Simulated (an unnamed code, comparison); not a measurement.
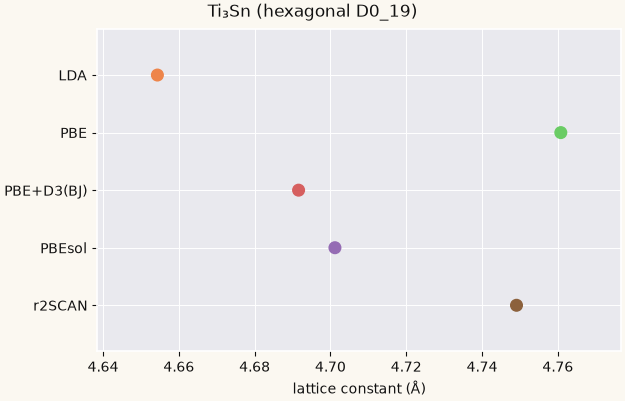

The plot gives the lattice constant c (P6_3/mmc, standard setting) of Ti₃Sn (hexagonal D0_19), space group P6_3/mmc (No. 194) by several levels of theory; the measured value is left out.

Method: density functional and related methods for the ideal system with static nuclei, beside a published experiment (unnamed code).

The measurement: literature value.

Settings: LDA: 420 eV, k mesh 9×9×8, own relaxed cell; PBE: 420 eV, k mesh 9×9×8, own relaxed cell; PBE+D3(BJ): 420 eV, k mesh 9×9×8, own relaxed cell; PBEsol: 420 eV, k mesh 9×9×8, own relaxed cell; r2SCAN: 500 eV, k mesh 9×9×8, own relaxed cell.

Where does the measured value lie?

The measured value is 4.764 ± 0.004 Å. Nearest: PBE. From nearest to farthest: PBE 4.761 (−0.1 %); r2SCAN 4.749 (−0.3 %); PBEsol 4.701 (−1.3 %); PBE+D3(BJ) 4.692 (−1.5 %); LDA 4.654 (−2.3 %) (values in Å). All levels that don't agree with it within its uncertainty lie below the measurement.

Keep in mind: measured value quoted from an earlier experiment; about the measurement: literature value cited in the introduction; measurement temperature not stated; about the measurement and the calculation: same hexagonal axis of the same D0_19 phase; measured at an unstated temperature, computed with static nuclei; runs made as convergence tests (coarser mesh, lower cutoff, thinner slab) are left out here.

Notes kept with the whole set of runs made for this paper; some concern runs or levels that aren't shown here:
- Warning in the output of PBE, cutoff lowered to 240 eV probe on 6×6×4, PBE, cutoff lowered to 240 eV relax on 9×9×8, PBE, cutoff lowered to 240 eV tightm on 9×9×8: Warning: basis.ecutwfc = 240 eV is below the records' recommended 420 eV, and the density's cutoff is lower with it unless basis.ecutrho_ratio is high enough to keep the records' density cutoff: compare with a run at a higher cutoff
- The levels marked 'coarse k mesh' or 'cutoff lowered' are unconverged on purpose, to show what the saving costs.
- The runs used are flagged as follows: the cutoff lies below the one recommended for the datasets (PBE, cutoff lowered to 240 eV probe on 6×6×4, PBE, cutoff lowered to 240 eV relax on 9×9×8, PBE, cutoff lowered to 240 eV tightm on 9×9×8); more bands were taken in during the run (PBE, cutoff lowered to 240 eV tightm on 9×9×8).
- The levels differ in their occupations: smearing of 0.15 eV for PBE, coarse k mesh, PBE, cutoff lowered to 240 eV; smearing of 0.1 eV for LDA, PBE, PBE+D3(BJ), PBEsol, r2SCAN.

Wall-clock times with 8 atoms in the input, where recorded: PBE single point (3 runs), 10 to 20 s each on 1 to 2 threads; PBE cell relaxation (5 runs), 56 s to 17 min each on 1 to 2 threads; PBEsol cell relaxation, 3 min on 2 threads; PBE+D3(BJ) cell relaxation, 3.3 min on 2 threads; LDA cell relaxation, 3.3 min on 2 threads; r2SCAN cell relaxation, 5.7 min on 2 threads. They ran on AMD EPYC (Zen 3) or Arm Neoverse N1. Launch command of the longest: `dft run input.yaml --threads 1 --pin off --max-ram 2560MiB --backend cpu --events-out ev --progress --plain --runs-dir out`. This isn't a like-for-like benchmark. The hosts were shared with other jobs. The unnamed code was a development build.
